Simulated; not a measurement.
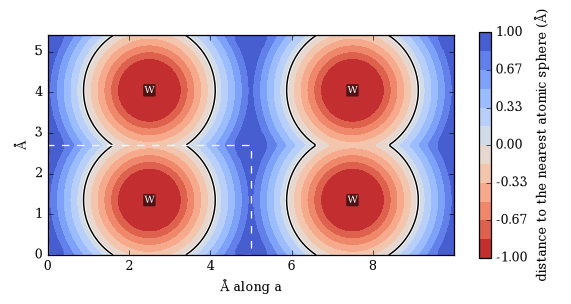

Map of the distance to the nearest atomic sphere in WO₂ (P4_2/mnm, No. 136), computed on the section y = 0.500 (parallel to a and c; the dashed line is one cell). The black line marks the spheres' surfaces; positive values are empty space; unlabelled circles belong to atoms above or below the section.

Hard-sphere model; covalent radii (Cordero): W 1.62 Å, O 0.66 Å.

Origin of the cell: the geometry relaxed with DFT PBE, scalar-relativistic, plane waves, PAW.

```
W O
1.0
     4.99667    0.00000    0.00000
     0.00000    4.99667    0.00000
     0.00000    0.00000    2.70000
W O
2 4
Direct
  0.00000 0.00000 0.00000
  0.50000 0.50000 0.50000
  0.28045 0.28045 0.00000
  0.21955 0.78045 0.50000
  0.71955 0.71955 0.00000
  0.78045 0.21955 0.50000
```

Question: Where is the largest hole in this section, and how large is it?

Answer: At 0.000, 0.500, 0.750 (fractional), where the distance reaches 0.97 Å; it is enclosed by 4 W (then 4 O) in a distorted tetrahedral arrangement. It is the largest hole of the crystal.

Question: How much of the crystal lies outside the spheres?

Answer: About 44 % of the cell's volume, and 44 % of this section's area.

Question: What can pass through?

Answer: The largest sphere that fits anywhere has a diameter of 1.94 Å; the largest that can travel through the crystal, about 1.8 Å.

A run of the PBE cell relaxation behind this (6 atoms in its input) needed 89 s (wall time) on one thread of Arm Neoverse V1. Launch command: `dft run input.yaml --threads 1 --pin off --max-ram 2560MiB --backend cpu --events-out ev --progress --plain --runs-dir out`. The host was shared with other jobs. The program was a development build.
